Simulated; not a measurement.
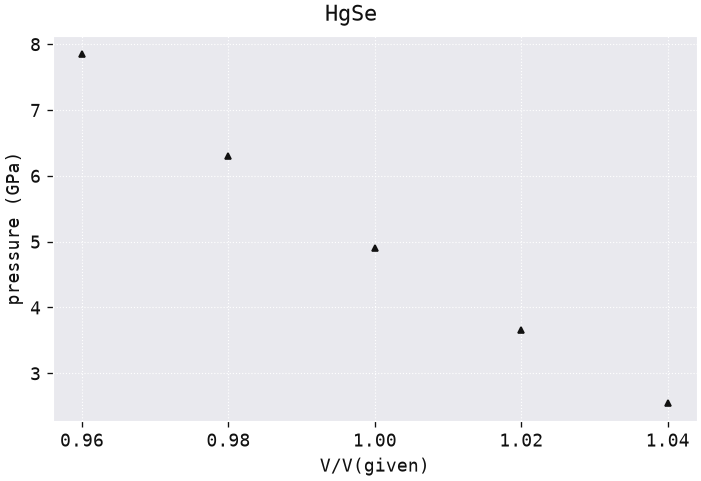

The figure shows the pressure against V/V(given) for HgSe, space group F-43m (No. 216).

Cell as given: a = 4.294 Å, b = 4.294 Å, c = 4.294 Å, α = 60.00°, β = 60.00°, γ = 60.00°; 2 atoms.

Method: periodic Kohn-Sham DFT of a crystal at fixed atoms, scaled to the stated factor times the given cell; pressure positive in compression. Level: PBE, no spin-orbit coupling.

```tsv
setting	value
method	frozen-core PAW
relativity	scalar
k mesh	9×9×9
occupations	Fermi–Dirac
smearing width	0.02 eV
wave cutoff	420 eV
PAW set	soft_2
```

V(given) is 27.98 Å³/atom.

### Read off the course of the pressure.

It falls from 7.857 GPa at V/V(given) 0.96 to 2.541 GPa at 1.04.

Note: no spin-orbit coupling on heavy atoms; the volumes run don't bracket the minimum of the energy, so any equilibrium value is extrapolated.

Cost: 5 timed runs behind this (inputs of 2 atoms) needed 4.4 to 21 s of wall time each (median 6.8 s), on one thread (processor not recorded). The program was a development build.
